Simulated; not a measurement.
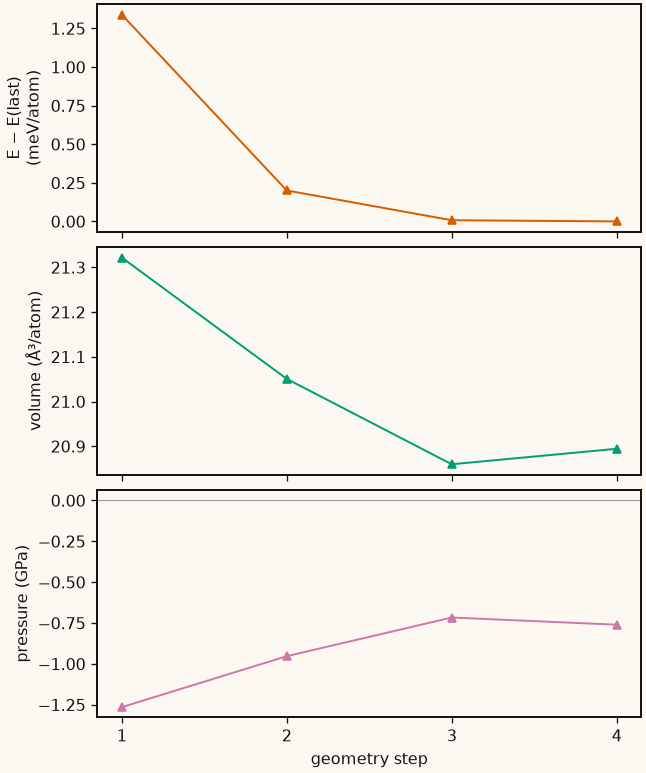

History of a geometry optimisation. LiMg (P4/mmm, 2 atoms in the cell; biaxial strain in the a−b plane, c and atoms relaxed: +4.0 %); DFT r2SCAN, scalar-relativistic, plane waves, PAW; cutoff 500 eV, 12×12×12 k-mesh, Gaussian smearing of 0.1 eV. A closing SCF on a freshly chosen basis isn't drawn.

The optimisation met its thresholds at geometry 4, counting the start as the first. The energy fell by about 1.3 meV/atom from the first step to the last. All forces vanish by symmetry, so only the cell moves. The volume shrinks from 21.32 to 20.89 Å³ per atom (−2.0 %), overshooting to 20.86 at step 3, as the pressure goes from −1.3 GPa to −0.76 GPa.

Cost: the r2SCAN cell relaxation behind this (2 atoms in its input) took 69 s of wall time on one thread (processor not recorded). The program was a development build.
